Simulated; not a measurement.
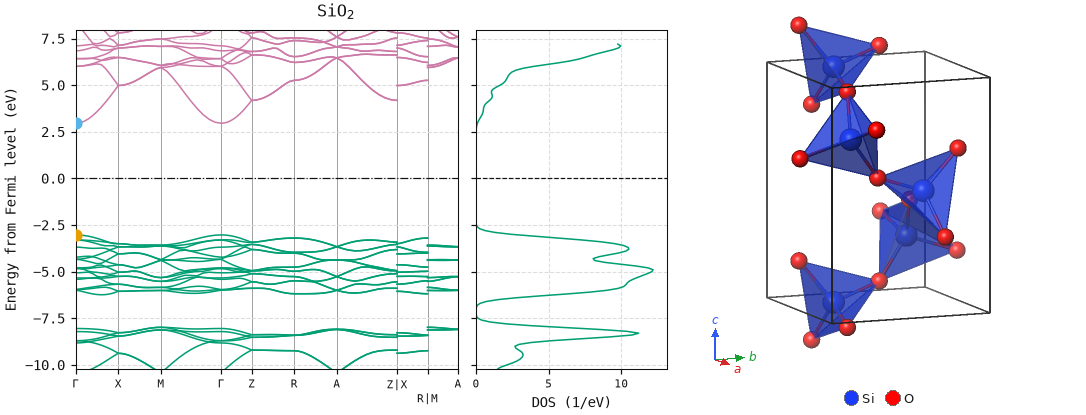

Band structure and density of states of SiO₂, space group P4_12_12, 12 atoms in the cell (a = 4.982 Å, c = 6.963 Å (tetragonal axes)), beside the structure. revPBE, built-in PAW, no spin polarisation, no spin-orbit coupling, 6×6×4 k mesh, 420 eV cutoff, Fermi-Dirac smearing of 0.05 eV. Energies are counted from the Fermi level. The DOS curve is built from the levels of the k mesh with Gaussians 0.55 eV wide, which also blur the band edges; ripples of that width can come from the mesh.

The bands leave a gap. The gap along this path is 5.99 eV and direct: both edges lie at Γ. The top valence level at Γ is a single band, not degenerate (spin aside). The top valence band spans 0.6 eV and the lowest conduction band 3.5 eV. The direct gaps are 10.13 eV at A, 9.53 eV at M and 8.48 eV at X.

The cell was measured hot, at 340 K. The PAW data sets were made with another functional. LDA, GGA and most meta-GGA functionals understate gaps. The cell is at 8 GPa in this functional. The usual form of SiO2 is α-quartz.

Cost: the revPBE band structure behind this (12 atoms in its input) took 27 s of wall time on 4 threads of Arm Neoverse V2, with a peak memory of 0.82 GiB. The host was shared, so the time is rough. The program was a development build.
